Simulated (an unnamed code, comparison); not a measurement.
System: InSe (beta polytype, hexagonal), space group P6_3/mmc (No. 194).

How it was computed, with the unnamed code: density functional and related methods for the ideal system with static nuclei, beside a published experiment.

The measurement: X-ray diffraction; single crystal grown by modified Bridgman-Stockbarger method.

Settings: LDA: 420 eV, k mesh 12×12×2, own relaxed cell; PBE+D3(BJ): 420 eV, k mesh 12×12×2, own relaxed cell; PBE: 420 eV, k mesh 12×12×2, own relaxed cell; PBE-D4: 420 eV, k mesh 6×6×2, own relaxed cell; PBEsol: 420 eV, k mesh 12×12×2, own relaxed cell; r2SCAN: 500 eV, k mesh 12×12×2, own relaxed cell; r2SCAN+rVV10: 500 eV, k mesh 6×6×2, own relaxed cell.

Describe the result: the lattice constant a (P6_3/mmc, standard setting) by several levels of theory beside the measured value. The cases: LDA; PBE+D3(BJ); PBE; PBE-D4; PBEsol; r2SCAN; r2SCAN+rVV10.

The measured value is 4.005 ± 0.004 Å. Nearest: PBEsol. From nearest to farthest: PBEsol 4.006 (under 0.05 % off); r2SCAN+rVV10 4.018 (+0.3 %); PBE-D4 4.031 (+0.6 %); PBE+D3(BJ) 4.032 (+0.7 %); LDA 3.967 (−1.0 %); r2SCAN 4.044 (+1.0 %); PBE 4.088 (+2.1 %) (values in Å). The measurement lies within the span of the levels: LDA falls short and PBE overshoots, the usual pattern of over- and underbinding.

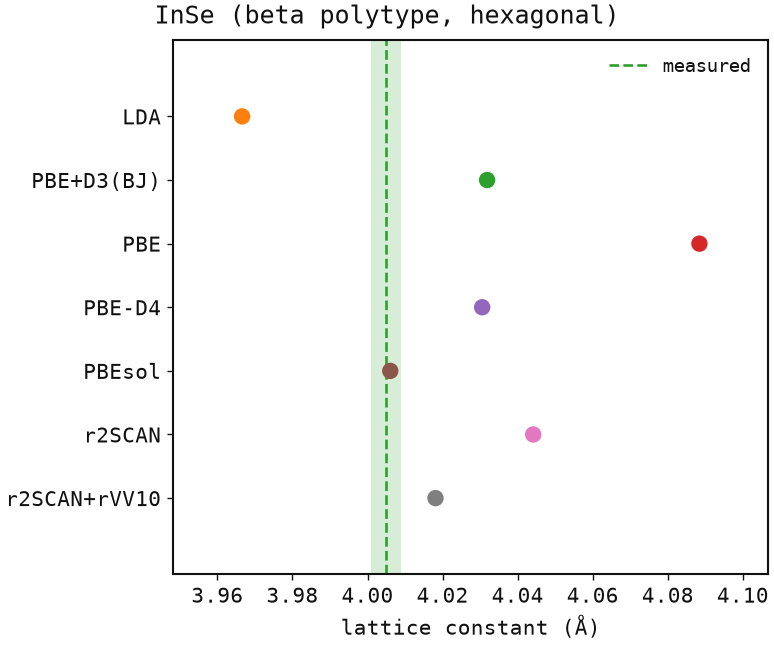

The band shows the stated uncertainty of the measurement.

Keep in mind: about the measurement and the calculation: same hexagonal a axis of the same β polytype; measured presumably at room temperature, computed with static nuclei; runs made as convergence tests (coarser mesh, lower cutoff, thinner slab) are left out here.

Notes kept with the whole set of runs made for this paper; some concern runs or levels that aren't shown here:
- Warning in the output of PBE+D3(BJ), cutoff lowered to 240 eV probe on 6×6×1, PBE+D3(BJ), cutoff lowered to 240 eV prerelax on 6×6×2, PBE+D3(BJ), cutoff lowered to 240 eV relax on 12×12×2, PBE+D3(BJ), cutoff lowered to 240 eV tight on 12×12×2: Warning: basis.ecutwfc = 240 eV is below the records' recommended 420 eV, and the density's cutoff is lower with it unless basis.ecutrho_ratio is high enough to keep the records' density cutoff: compare with a run at a higher cutoff
- The levels marked 'coarse k mesh' or 'cutoff lowered' are unconverged on purpose, to show what the saving costs.
- The runs used are flagged as follows: the cutoff lies below the one recommended for the datasets (PBE+D3(BJ), cutoff lowered to 240 eV probe on 6×6×1, PBE+D3(BJ), cutoff lowered to 240 eV prerelax on 6×6×2, PBE+D3(BJ), cutoff lowered to 240 eV relax on 12×12×2, PBE+D3(BJ), cutoff lowered to 240 eV tight on 12×12×2).
- A check of the database entry that serves as start cell says: differs from other determinations; not checked by hand. It is no reference to that extent; relaxed levels don't depend on it.
- Finished on this crystal but giving none of the quantities compared: r2SCANh.

Time and hardware: 15 of the runs behind this (unnamed code; inputs of 8 atoms) took 4.8 s to 38 min of wall time each (median 63 s), on 2 to 8 threads of various AMD EPYC and Intel Xeon processors (where recorded). For example: PBE-D4 relaxation, 4.8 s on 8 threads; r2SCAN+rVV10 relaxation, 26 s on 8 threads; PBEsol cell relaxation, 42 s on 4 threads; LDA cell relaxation, 45 s on 4 threads; r2SCAN cell relaxation, 82 s on 4 threads; PBE+D3(BJ) cell relaxation (7 runs), 63 s to 38 min each on 2 to 4 threads. Launch command of the longest: `dft run input.yaml --threads 2 --pin off --max-ram 5120MiB --backend cpu --events-out ev --progress --plain --runs-dir out`. The times give a sense of scale, and aren't a controlled comparison. Some hosts were shared, so the times are rough. The unnamed code was a development build.
